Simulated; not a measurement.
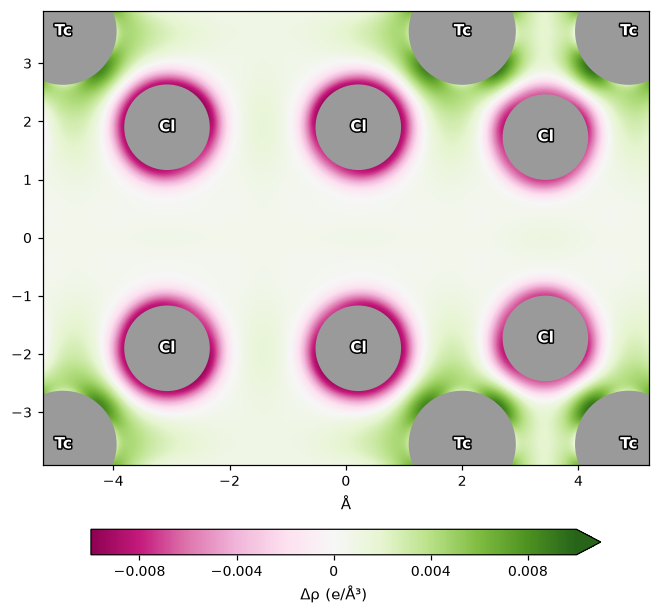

TcCl$_{3}$: difference of two self-consistent densities at the same geometry, ρ(PBEsol) − ρ(PBE), on the (101̄) plane of the conventional cell. Grey discs cover the cores, where the PAW densities can't be compared. Cores are masked to 0.9 Å (Tc) and 0.7 Å (Cl).

Space group C2/m; not relaxed (largest force 0.6 eV/Å).

Both runs: unnamed code, scalar-relativistic, plane waves and PAW, same cutoff, k-points and PAW files (made with PBE).

**How does the change of level move the electrons?**

Against PBE, and outside the masked cores, the largest gain lies at the edge of the masked core of Tc, and the largest loss lies at the edge of the masked core of Cl.
- Bader charges are Tc +1.26 and Cl −0.44 to −0.38 e with PBE and Tc +1.23 and Cl −0.43 to −0.37 e with PBEsol.
- At this volume the pressure is 1 GPa with PBE and −2 GPa with PBEsol.

Of two timed runs behind this (inputs of 8 atoms), the shorter took 84 s of wall time and the longer 86 s, on 2 threads of Arm Neoverse N1. The hosts were shared, and the program was a development build.
